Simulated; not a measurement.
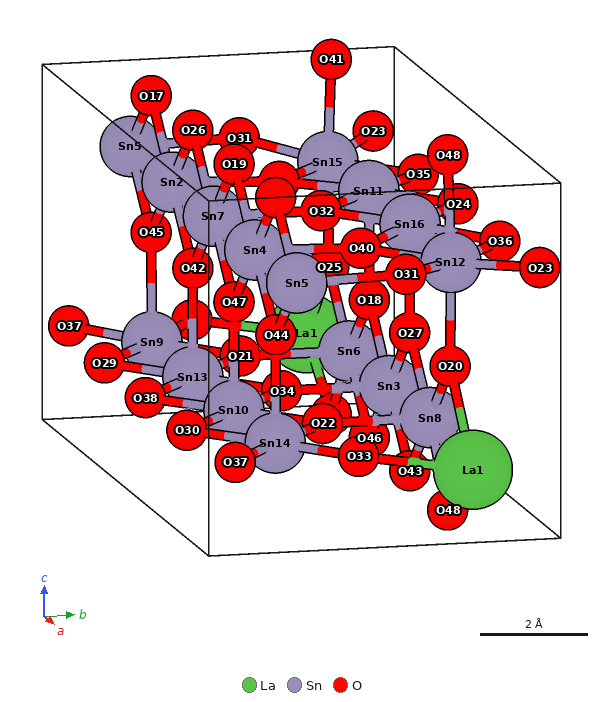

*The structure (ball-and-stick view of the cell of the calculation, seen slightly off an axis; atoms are numbered from 1 in the order of the input).*

**Single-point calculation of LaSn$_{15}$O$_{32}$ (part 1 of 3)**

The run: single-point calculation of LaSn$_{15}$O$_{32}$ (defect cell, 48 atoms in the cell). Method and program: DFT PBE, scalar-relativistic, plane waves, PAW, spin-polarised.

The structure derives from a Materials Project entry. Figures and captions count atoms from 1; the log counts them from 0 in places.

Log:
```
La: projections on atomic orbitals take those of the free atom [Kr 4d10] 4f0 5s2 5p6 5d1 6s2, of charge +0.00 (hamiltonian.pseudopotentials.projection_atoms); the dataset's partial waves leave at most 1.9e-5 of an orbital's norm unspanned inside its sphere
Engine: dft, aarch64-unknown-linux-gnu
Pseudopotentials: kind: paw
Pseudopotential: La, paw, valence charge 11, recommended cutoff 420 eV (normal), La.paw
Pseudopotential: Sn, paw, valence charge 14, recommended cutoff 420 eV (normal), Sn.paw
Pseudopotential: O, paw, valence charge 6, recommended cutoff 420 eV (normal), O.paw
Functional definition: PBE
  parameter kappa = 0.804
  parameter beta = 0.06672455060314922
  exchange = pbe_x(kappa = kappa, mu = beta*pi^2/3)
  correlation = pbe_c(beta = beta)
Crystal: 48 atoms, lattice volume = 605.962 Å³
Basis set: ecut = 420 eV, 11855 PW (Γ), exchange–correlation on 180×96×96 points (8 copies of the dense FFT grid, shifted against one another)
Bands: 256, of which v1, the nominal top of the filled ones, is band 207 counted from 1 (206 counted from 0)
Symmetry: 1 space group operations
Space group: P1 (ITA 1), of the structure as read, at distance tolerance 8.5e-5 Å
Magnetic group: BNS 1.1 (UNI 1), of the structure as read, at distance tolerance 8.5e-5 Å
k-points: 4
Non-local potential: La, projectors of the file, l = 0: 3, l = 1: 2, l = 2: 2, l = 3: 3
Non-local potential: Sn, projectors of the file, l = 0: 2, l = 1: 2, l = 2: 2, l = 3: 2
Non-local potential: O, projectors of the file, l = 0: 2, l = 1: 2, l = 2: 1
PAW form: soft (Blöchl's): semilocal exchange-correlation on the pseudo side does not see the compensation charge
PAW one-centre angular grid: La, 590 points (default); XC on 64 Gauss nodes
PAW one-centre angular grid: Sn, 590 points (default); XC on 64 Gauss nodes
PAW one-centre angular grid: O, 110 points (default); XC on 64 Gauss nodes
Initial density: superposition of atomic densities (chi_scale 0.1, normalization cell, long waves kept (reshape's long-wave potential 0.52 eV rms))
Starting moments: Σ|m| = 1.4 μB on 7 of 48 sites
Initial wavefunctions: pseudopotential atomic-orbital guess
Functional: x = pbe(κ = 0.804, μ = 0.2195149727645171), c = pbe(β = 0.06672455060314922)
SCF iter   1: F=—  HF=-114772.283113 eV  |F-HF|=—  |Δ(HF+E_count)|=         —  Δρ=5.22e-2 (↑5.21e-2 ↓5.22e-2)  dr2=1.11e2  dr2_m=2.06e-1  M=0.013 μB ∫|m|=0.196 μB  β_m=0.30  ethr=3.10e-3  ⟨swp⟩=5.0  Hψ=8171  notcnv=0  defer=106
Mixer restart at iter 1: flushing history
preconditioner: auto → Kerker (q_TF=auto, 2.559 Å⁻¹)  [metal: Δε(μ)=0.023 eV  Ē_g=17.816 eV  σ=0.050 eV  W_gap=0.26  n_scr=166 (ndim 8)  ℏωp=30.6 eV  f_vac=0.000  D(μ)=11.57/eV (n_scr^D=58)]
spin=Collinear: Kerker preconditioning applied to the charge; magnetization (m = ρ↑ − ρ↓) channel mixes plain (no charge-response kernel on spin).
SCF iter   2: F=—  HF=-114764.340400 eV  |F-HF|=—  |Δ(HF+E_count)|=    7.94e0  Δρ=2.94e-2 (↑2.88e-2 ↓2.94e-2)  dr2=2.10e1  dr2_m=8.31e-2  M=0.366 μB ∫|m|=0.438 μB  β_m=0.35  ethr=3.10e-3  ⟨swp⟩=3.2  Hψ=4070  notcnv=0  defer=356
SCF iter   3: F=—  HF=-114768.660125 eV  |F-HF|=—  |Δ(HF+E_count)|=    4.32e0  Δρ=2.12e-2 (↑1.86e-2 ↓2.12e-2)  dr2=1.73e1  dr2_m=7.02e-2  M=0.011 μB ∫|m|=0.093 μB  β_m=0.55  ethr=3.10e-3  ⟨swp⟩=2.0  Hψ=2086  notcnv=0  defer=356
SCF iter   4: F=—  HF=-114772.344228 eV  |F-HF|=—  |Δ(HF+E_count)|=    3.68e0  Δρ=9.32e-3 (↑8.83e-3 ↓9.32e-3)  dr2=1.02e1  dr2_m=6.11e-3  M=0.013 μB ∫|m|=0.050 μB  β_m=0.71  ethr=3.10e-3  ⟨swp⟩=2.5  Hψ=2945  notcnv=0  defer=350
SCF iter   5: F=—  HF=-114771.678908 eV  |F-HF|=—  |Δ(HF+E_count)|=   6.65e-1  Δρ=8.84e-3 (↑8.67e-3 ↓8.84e-3)  dr2=7.96e0  dr2_m=7.50e-3  M=0.022 μB ∫|m|=0.050 μB  β_m=0.64  ethr=2.48e-3  ⟨swp⟩=2.4  Hψ=2363  notcnv=0  defer=351
SCF iter   6: F=—  HF=-114771.291818 eV  |F-HF|=—  |Δ(HF+E_count)|=   3.87e-1  Δρ=5.66e-3 (↑5.63e-3 ↓5.66e-3)  dr2=4.24e0  dr2_m=3.94e-3  M=0.145 μB ∫|m|=0.170 μB  β_m=0.58  ethr=1.93e-3  ⟨swp⟩=2.5  Hψ=2377  notcnv=0  defer=337
SCF iter   7: F=—  HF=-114771.099809 eV  |F-HF|=—  |Δ(HF+E_count)|=   1.92e-1  Δρ=5.41e-3 (↑4.12e-3 ↓5.41e-3)  dr2=1.00e0  dr2_m=2.73e-2  M=0.498 μB ∫|m|=0.544 μB  β_m=0.59  ethr=1.03e-3  ⟨swp⟩=2.5  Hψ=2166  notcnv=0  defer=341
SCF iter   8: F=—  HF=-114771.007284 eV  |F-HF|=—  |Δ(HF+E_count)|=   9.25e-2  Δρ=2.52e-3 (↑2.52e-3 ↓2.47e-3)  dr2=4.93e-1  dr2_m=3.54e-3  M=0.500 μB ∫|m|=0.565 μB  β_m=0.69  ethr=2.43e-4  ⟨swp⟩=2.0  Hψ=3313  notcnv=0  defer=352
SCF iter   9: F=—  HF=-114770.906908 eV  |F-HF|=—  |Δ(HF+E_count)|=   1.00e-1  Δρ=2.77e-3 (↑1.07e-3 ↓2.77e-3)  dr2=1.61e-1  dr2_m=1.07e-2  M=0.500 μB ∫|m|=0.591 μB  β_m=0.71  ethr=1.19e-4  ⟨swp⟩=2.0  Hψ=3744  notcnv=0  defer=352
preconditioner: auto → Resta (q_TF=auto, 2.559 Å⁻¹)  ε∞=3.7  [insulator: Δε(μ)=0.183 eV  Ē_g=18.530 eV  σ=0.050 eV  W_gap=0.99  n_scr=166 (ndim 8)  ℏωp=30.7 eV  f_vac=0.037  D(μ)=0.29/eV (n_scr^D=0)  ε∞_Penn≈3.7]
spin=Collinear: Resta preconditioning applied to the charge; magnetization (m = ρ↑ − ρ↓) channel mixes plain (no charge-response kernel on spin).
SCF iter  10: F=—  HF=-114770.908872 eV  |F-HF|=—  |Δ(HF+E_count)|=   1.96e-3  Δρ=2.00e-3 (↑8.85e-4 ↓2.00e-3)  dr2=3.98e-2  dr2_m=6.27e-3  M=0.498 μB ∫|m|=0.586 μB  β_m=0.83  ethr=3.90e-5  ⟨swp⟩=2.0  Hψ=2301  notcnv=0  defer=352
SCF iter  11: F=—  HF=-114770.917204 eV  |F-HF|=—  |Δ(HF+E_count)|=   8.33e-3  Δρ=1.11e-3 (↑8.48e-4 ↓1.11e-3)  dr2=2.71e-2  dr2_m=1.17e-3  M=0.497 μB ∫|m|=0.576 μB  β_m=0.69  ethr=9.64e-6  ⟨swp⟩=2.1  Hψ=3145  notcnv=0  defer=352
SCF iter  12: F=—  HF=-114770.913853 eV  |F-HF|=—  |Δ(HF+E_count)|=   3.35e-3  Δρ=4.58e-4 (↑2.54e-4 ↓4.58e-4)  dr2=2.70e-3  dr2_m=3.32e-4  M=0.497 μB ∫|m|=0.573 μB  β_m=0.82  ethr=6.57e-6  ⟨swp⟩=2.0  Hψ=2713  notcnv=0  defer=352
SCF iter  13: F=—  HF=-114770.913751 eV  |F-HF|=—  |Δ(HF+E_count)|=   1.03e-4  Δρ=1.15e-4 (↑1.07e-4 ↓1.15e-4)  dr2=3.19e-4  dr2_m=5.43e-6  M=0.498 μB ∫|m|=0.571 μB  β_m=0.84  ethr=6.55e-7  ⟨swp⟩=2.0  Hψ=3356  notcnv=0  defer=352
SCF iter  14: F=—  HF=-114770.913821 eV  |F-HF|=—  |Δ(HF+E_count)|=   7.01e-5  Δρ=1.02e-4 (↑9.96e-5 ↓1.02e-4)  dr2=2.16e-4  dr2_m=2.16e-6  M=0.498 μB ∫|m|=0.570 μB  β_m=0.69  ethr=7.72e-8  ⟨swp⟩=2.0  Hψ=3617  notcnv=0  defer=352
SCF iter  15: F=—  HF=-114770.913783 eV  |F-HF|=—  |Δ(HF+E_count)|=   3.77e-5  Δρ=2.68e-5 (↑2.57e-5 ↓2.68e-5)  dr2=1.41e-5  dr2_m=3.78e-7  M=0.498 μB ∫|m|=0.570 μB  β_m=0.69  ethr=5.23e-8  ⟨swp⟩=2.1  Hψ=2935  notcnv=0  defer=352
SCF iter  16: F=—  HF=-114770.911388 eV  |F-HF|=—  |Δ(HF+E_count)|=   2.40e-3  Δρ=1.21e-5 (↑1.21e-5 ↓1.18e-5)  dr2=2.51e-6  dr2_m=6.50e-8  M=0.498 μB ∫|m|=0.570 μB  β_m=0.71  ethr=3.40e-9  ⟨swp⟩=2.1  Hψ=3696  notcnv=0  defer=352
SCF iter  17: F=—  HF=-114770.911388 eV  |F-HF|=—  |Δ(HF+E_count)|=   6.31e-7  Δρ=7.50e-6 (↑7.50e-6 ↓7.32e-6)  dr2=1.16e-6  dr2_m=7.67e-9  M=0.498 μB ∫|m|=0.570 μB  β_m=0.64  ethr=6.08e-10  ⟨swp⟩=2.0  Hψ=3576  notcnv=0  defer=352
SCF iter  18: F=—  HF=-114770.911388 eV  |F-HF|=—  |Δ(HF+E_count)|=   4.94e-8  Δρ=3.01e-6 (↑2.97e-6 ↓3.01e-6)  dr2=2.10e-7  dr2_m=5.84e-10  M=0.498 μB ∫|m|=0.570 μB  β_m=0.62  ethr=2.80e-10  ⟨swp⟩=2.0  Hψ=3325  notcnv=0  defer=352
SCF iter  19: F=-114770.911388 eV  HF=-114770.911388 eV  |F-HF|=7.65e-9  |Δ(HF+E_count)|=   2.10e-8  Δρ=1.14e-6 (↑1.09e-6 ↓1.14e-6)  dr2=2.95e-8  dr2_m=4.17e-11  M=0.498 μB ∫|m|=0.570 μB  ethr=2.42e-11  ⟨swp⟩=14.1  Hψ=12740  notcnv=0
SCF 1 converged in 19 iterations: F = -114770.911388 eV  dr2 = 2.95e-8
  greatest PAW one-centre occupation: 0.996 electrons in one spin orbital (limit 2), on the Sn atom at site 2 (counted from 0), in its partial waves of l = 2
```

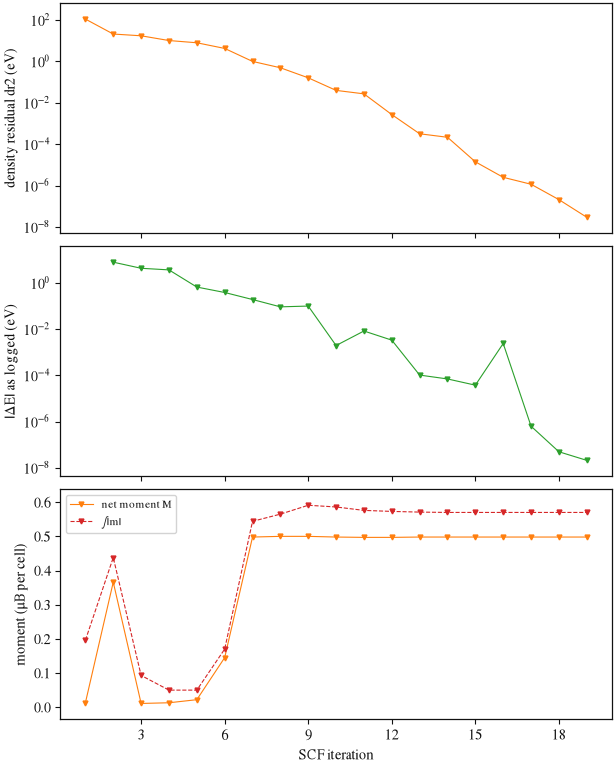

*Convergence of the self-consistent field: density residual dr2, size of the energy change and magnetic moment against the SCF iteration.*

The residual falls at every step. The net moment goes from 0.0 to 0.5 μB per cell.

```
SCF converged after 19 iterations
Magnetization: 0.4981 μB (206.7491 up, 206.2509 down)
Absolute magnetization: 0.5700 μB (∫|ρ↑−ρ↓|, with the PAW one-centre terms)
Spin contamination: 0.0177 ħ² per cell (⟨S²⟩ above its minimum at these occupations)
Per-site moments (μB) at R_I (Å): [(0.03993714697357212, 0.9272583325034595), (-0.0001786659645174538, 0.8533498511966763), (-1.1591961697912289e-5, 0.8485888291196735), (-0.00017863299767910358, 0.8533402099407926), (-3.85389948173508e-5, 0.8658482482649856), (-1.1431454531776122e-5, 0.8381913744053721), (-1.2724609828349968e-5, 0.8576020551711632), (-1.1388107080935504e-5, 0.8381777446962385), (-0.0005587719979565583, 0.8527539179201749), (-2.6144561199978618e-5, 0.8569515402025178), (-2.360999575562549e-5, 0.8565949903876519), (-3.2193132859600825e-5, 0.8288053407018352), (-2.6153674737089564e-5, 0.8570143419745369), (-0.0005580472643990654, 0.8527369916334099), (-3.2253415366062425e-5, 0.8288068962339419), (-2.3598160296835372e-5, 0.8565290017629434), (0.00020813336864129253, 0.8666008955650217), (0.00038738031867799783, 0.8501077160192426), (0.00019116279145939985, 0.8611130400910466), (0.00014090632301299704, 0.8288053407018352), (0.0008035988599721804, 0.8540384388022104), (0.0008031370851786525, 0.8539558197556204), (0.0004031384180903639, 0.873111442943609), (3.470023040852116e-5, 0.8589179465353558), (0.00014051787847246946, 0.8288068962339419), (0.0001913409846162218, 0.8611264388232215), (0.0003875230647497805, 0.8501366731745679), (0.00020911740272295507, 0.8666486023855876), (0.0008172969543817838, 0.854541959449796), (0.0008170867549449529, 0.8546376662317194), (0.0003748947837839832, 0.8729435723347551), (4.360061990500739e-5, 0.8589393940453409), (0.20329246684531682, 0.8527490638681477), (-0.00013458965597377303, 0.8570913063484464), (0.0009294855190233232, 0.8533498511966763), (0.0009235218074130123, 0.8534013390056729), (0.20340366083440484, 0.8527369916334099), (-0.0001377412037750042, 0.8569515402025178), (0.0009348888266039627, 0.8534253226237715), (0.0009389773790973848, 0.8533402099407926), (0.011853270926137775, 0.8381913744053721), (-0.0004978958669844013, 0.8576268176278555), (-0.0001937916993684904, 0.8485888291196735), (0.0013891623192600832, 0.8631577555668357), (0.001389383201882321, 0.8631813384637418), (-0.00019366242999583236, 0.8486478043574786), (-0.000497590061014558, 0.8576020551711632), (0.011836991867740464, 0.8381777446962385)]
Free energy (F): -114770.911388 eV
Harris-Foulkes:  -114770.911388 eV  (|F-HF|=7.65e-9)
Internal energy: -114770.908688 eV  (E = F + TS)
E sigma→0 (E₀):  -114770.910038 eV
Entropy (-TS):   -0.002701 eV (-0.056 meV/atom)
Fermi energy:    8.804704 eV
--- Per-component energies (eV) ---
  E_band       = -1126.442974
  E_kinetic    = 8645.713057
  E_local      = -23648.560306  (includes V_loc(G=0)·N_el)
  E_nonlocal   = 1199.743317
  E_hartree    = 12020.574057
  E_xc         = -8191.221216
  E_vxc        = -4554.979952  (∫ρ·V_xc dr)
  E_paw        = -72699.318203  (= ΣΔE_a)
  E_vpaw       = -6809.590821  (= ΣTr[D̂ρ^β])
  E_aug_tail   = 0.078759  (compensation charges beyond the density's cutoff)
  E_ewald      = -32097.918152
  E_smearing   = -0.002701  (= −TS)
  E_closure    = -0.000000  (closes the sum)
  Σ components = -114770.911388   (vs F -114770.911388, Δ=0.00e0)
```

Run time: the run behind this (48 atoms in its input) needed 4.8 min of wall time on 4 threads of Arm Neoverse N1, with a peak memory of 3.3 GiB. Command: `dft run input.yaml --threads 4 --pin off --max-ram 10240MiB --backend cpu --events-out ev --progress --plain --runs-dir out`. The host was shared, so the time is rough. The program was a development build.
